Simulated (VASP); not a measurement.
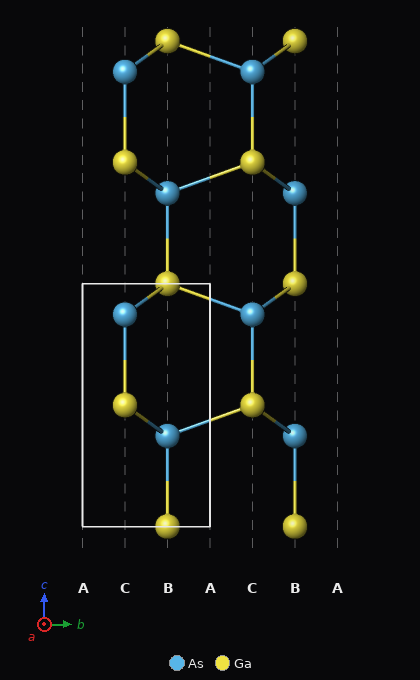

Projection along an edge of the hexagonal mesh, stacking direction c upwards. The dashed lines mark the three columns A (0, 0), B (1/3, 2/3) and C (2/3, 1/3). The sequence starts with the first layer at or above the cell's origin.

The compound is GaAs, taken as the geometry relaxed with VASP 6.6.1, VASP Kohn-Sham DFT of a periodic cell, RPBE with D4, VASP PAW PBE potentials, recommended.

Read off the stacking sequence over one period.

Ga(B) – As(B) – Ga(C) – As(C) (four layers in 6.54 Å).

How are the As layers alone stacked?

As layers alone: BC, the hexagonal close-packed type.

Which positions between or in the As layers do the other atoms fill?

Ga: two tetrahedral sites (per hexagonal cell).

What short polytype symbol fits?

Polytype symbol 2H, the symbol of a tetrahedral polytype (number of double layers in the repeat and lattice).

Time and hardware: the RPBE+D4 cell relaxation behind this (4 atoms in its input) took 3.5 min of wall time on one MPI rank of Intel Xeon Platinum 8488C (Sapphire Rapids). Launch command: `mpirun -np 1 vasp_std > vasp.out`. The host was shared with other jobs.
